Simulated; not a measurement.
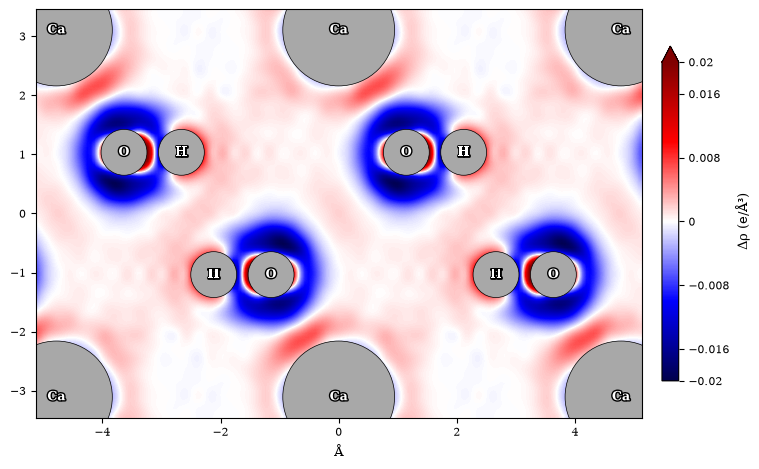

CaH$_{2}$O$_{2}$. Difference of the valence pseudo-densities of two functionals at the same geometry, on the (110) plane of the calculation cell: one of PBE and r2SCAN less the other.

Both computed with an electronic-structure code (plane waves, PAW), on the same k-point mesh. Grey discs cover the atomic cores.

```
Ca H O
1.0
     3.58606    0.00000    0.00000
    -1.79303    3.10562    0.00000
     0.00000    0.00000    4.77863
Ca H O
1 2 2
Direct
  0.00000 0.00000 0.00000
  0.33333 0.66667 0.55730
  0.66667 0.33333 0.44270
  0.33333 0.66667 0.76047
  0.66667 0.33333 0.23953
```

Q: Which was subtracted from which, and what does the map show?

A: It is PBE less r2SCAN. Against r2SCAN, PBE gives less density around O (−0.011 e/Å³ on average at 0.7 Å from the nucleus) and a change of +0.007 e/Å³ at the midpoint of Ca–O.

Wall-clock times with 5 atoms in the input: PBE+D3(BJ) single point, 28 s; r2SCAN single point, 33 s. They ran on 2 threads of AMD EPYC 7B13 (Zen 3). This isn't a like-for-like benchmark. The hosts were shared, and the program was a development build.
